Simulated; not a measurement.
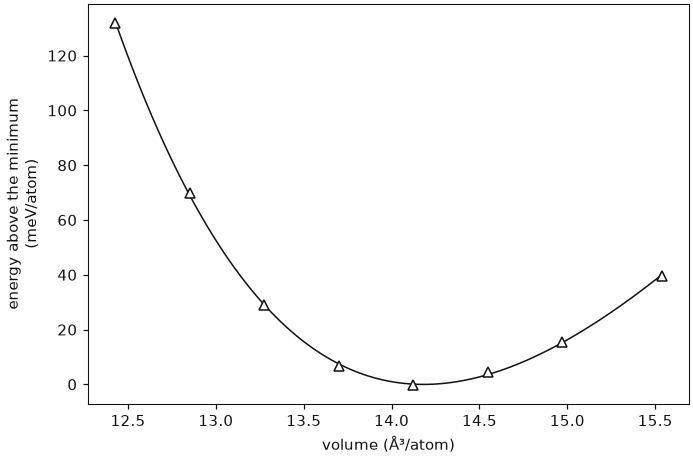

Plotted: energy above the minimum against volume for ZrPbO₃, space group Pnma (No. 62).

Starting cell:
```yaml
crystal:
  lattice:
    - [5.85346, 0.00000, 0.00000]
    - [0.00000, 8.25592, 0.00000]
    - [0.00000, 0.00000, 5.84504]
  atoms:
    - { symbol: Zr, position: [0.00000, 0.00000, 0.00000] }
    - { symbol: Zr, position: [0.00000, 0.50000, 0.00000] }
    - { symbol: Zr, position: [0.50000, 0.00000, 0.50000] }
    - { symbol: Zr, position: [0.50000, 0.50000, 0.50000] }
    - { symbol: Pb, position: [0.51340, 0.25000, 0.00741] }
    - { symbol: Pb, position: [0.01340, 0.25000, 0.49259] }
    - { symbol: Pb, position: [0.98660, 0.75000, 0.50741] }
    - { symbol: Pb, position: [0.48660, 0.75000, 0.99259] }
    - { symbol: O, position: [0.00840, 0.75000, 0.07044] }
    - { symbol: O, position: [0.28246, 0.03781, 0.21715] }
    - { symbol: O, position: [0.28246, 0.46219, 0.21715] }
    - { symbol: O, position: [0.78246, 0.03781, 0.28285] }
    - { symbol: O, position: [0.78246, 0.46219, 0.28285] }
    - { symbol: O, position: [0.50840, 0.75000, 0.42956] }
    - { symbol: O, position: [0.49160, 0.25000, 0.57044] }
    - { symbol: O, position: [0.21754, 0.53781, 0.71715] }
    - { symbol: O, position: [0.21754, 0.96219, 0.71715] }
    - { symbol: O, position: [0.71754, 0.53781, 0.78285] }
    - { symbol: O, position: [0.71754, 0.96219, 0.78285] }
    - { symbol: O, position: [0.99160, 0.25000, 0.92956] }
```

Calculation: third-order Birch-Murnaghan fit to density functional energies at scaled volumes of the given relaxed cell, shape and atoms relaxed at each volume (as far as symmetry leaves them free); energies count from the fitted minimum; plane waves with PAW datasets, Γ-centred k mesh. Level: r2SCAN, no spin polarisation.

wave cutoff 500 eV; k mesh 4×4×4; occupations Gaussian; smearing width 0.02 eV.

From this curve and the settings, what does the calculation give for the pressure and gap on the k mesh at the same points?

The pressure falls from 27.87 GPa at volume 12.428 Å³/atom to −8.23 GPa at 15.536 Å³/atom, and changes sign near 14.12 Å³/atom. The gap on the k mesh stays open and runs from 2.943 eV at volume 12.428 Å³/atom to 3.322 eV at 15.536 Å³/atom, with its largest value, 3.323 eV, at 14.971 Å³/atom.

```json
{"volume (Å³/atom)": "12.428", "pressure (GPa)": "27.87", "gap on the k mesh (eV)": "2.943"}
{"volume (Å³/atom)": "12.852", "pressure (GPa)": "19.21", "gap on the k mesh (eV)": "3.045"}
{"volume (Å³/atom)": "13.276", "pressure (GPa)": "11.78", "gap on the k mesh (eV)": "3.117"}
{"volume (Å³/atom)": "13.700", "pressure (GPa)": "5.44", "gap on the k mesh (eV)": "3.107"}
{"volume (Å³/atom)": "14.123", "pressure (GPa)": "0.01", "gap on the k mesh (eV)": "3.113"}
{"volume (Å³/atom)": "14.547", "pressure (GPa)": "-2.89", "gap on the k mesh (eV)": "3.090"}
{"volume (Å³/atom)": "14.971", "pressure (GPa)": "-5.39", "gap on the k mesh (eV)": "3.323"}
{"volume (Å³/atom)": "15.536", "pressure (GPa)": "-8.23", "gap on the k mesh (eV)": "3.322"}
```

Limits of the calculation: poor fit; pressure derivative unusual.

Wall-clock times with 20 atoms in the input, where recorded: r2SCAN fixed-volume relaxation (7 runs), 2.3 to 5.3 min each; r2SCAN cell relaxation, 3.7 min. They ran on 4 threads of virtual AMD Turin (Zen 5). Launch command: `dft run input.yaml --threads 4 --pin off --max-ram 10240MiB --backend cpu --events-out ev --progress --plain --runs-dir out`. The times give a sense of scale, and aren't a controlled comparison. The hosts were shared, so the times are rough. The program was a development build.
